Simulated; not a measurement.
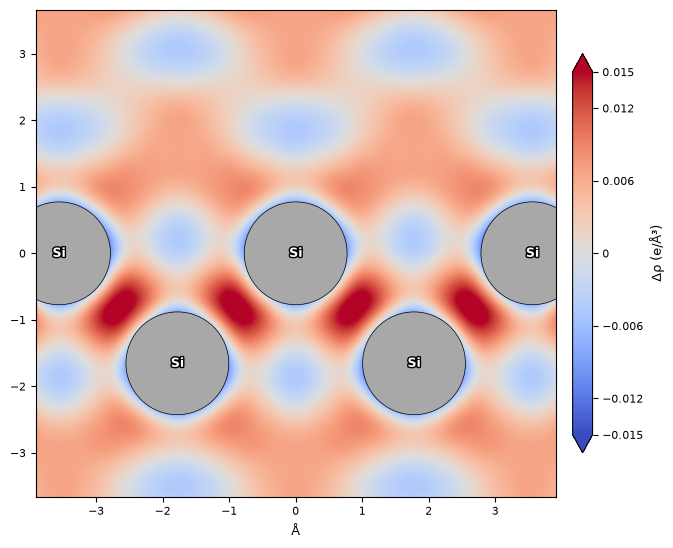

Si. Difference of the valence pseudo-densities of two functionals at the same geometry, on the (110) plane of the calculation cell: r2SCAN less LDA.

Both computed with an electronic-structure code (plane waves, PAW), on the same k-point mesh. Grey discs cover the atomic cores.

```
Si
1.0
    -2.33932    2.33932    1.31130
     2.33932   -2.33932    1.31130
     2.33932    2.33932   -1.31130
Si
2
Direct
  0.50000 0.50000 0.00000
  0.25000 0.75000 0.50000
```

### Where does the change of functional move the electrons?

Against LDA, r2SCAN gives a change of +0.017 e/Å³ at the midpoint of Si–Si.

Run times: of two timed runs behind this (inputs of 2 atoms), the shorter took 3.3 s of wall time and the longer 7.7 s, on 2 threads of Intel Xeon at 2.5 GHz (Skylake/Cascade Lake). The hosts were shared, and the program was a development build.
